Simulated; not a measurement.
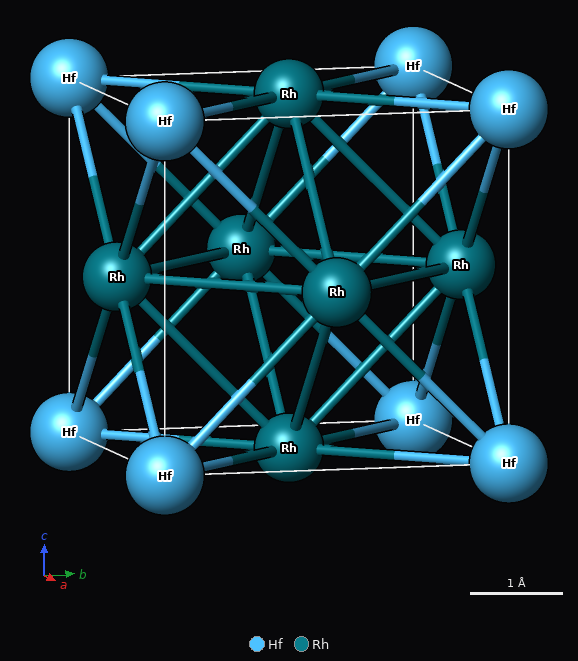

Lattice vibrations of a crystal of HfRh3, at the zone centre. A ball-and-stick model of the cell of the calculation, seen slightly off an axis.

These are results of DFT PBEsol, scalar-relativistic, plane waves, PAW, not measurements.

Input file:
```yaml
crystal:
  lattice:
    - [3.8974674008, 0.0, 0.0]
    - [0.0, 3.8974674008, 0.0]
    - [0.0, 0.0, 3.8974674008]
  atoms:
    - { symbol: Hf, position: [0.0, 0.0, 0.0] }
    - { symbol: Rh, position: [0.0, 0.5, 0.5] }
    - { symbol: Rh, position: [0.5, 0.0, 0.5] }
    - { symbol: Rh, position: [0.5, 0.5, 0.0] }
basis:
  ecutwfc: 420
kpoints:
  mp_grid: { grid: [12, 12, 12] }
hamiltonian:
  xc: pbesol
scf:
  occupations: { method: fermi_dirac, width: 0.15 }
output:
  eigenvalues: true
phonons:
  method: dfpt
  eigenvectors: true
```

Launched with:
```bash
dft run input.yaml --threads 1 --pin off --max-ram 3072MiB --backend cpu --events-out ev --progress --plain --runs-dir out
```

The frequencies depend somewhat on the k-mesh and the smearing.

**Give the spectrum at this point.**

The calculation's cell holds 4 atoms, so there are 9 optical modes, in 3 levels. The optical modes span 2T₁u + T₂u. No level is unstable.

```tsv
level	symmetry	frequency (cm⁻¹)	activity
1	T₁u	135	infrared-active
2	T₂u	178	silent
3	T₁u	210	infrared-active
```

In this calculation the crystal has no gap, so free carriers would screen its infrared response.

The displacement patterns (one member of each degenerate set):

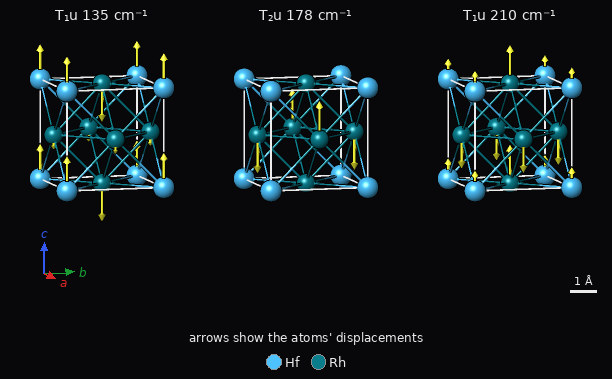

A run of the PBEsol phonon calculation behind this needed 14 min of wall time on one thread of Arm Neoverse V2, with a peak memory of 2.1 GiB. The host was shared, so the time is rough. The program was a development build.
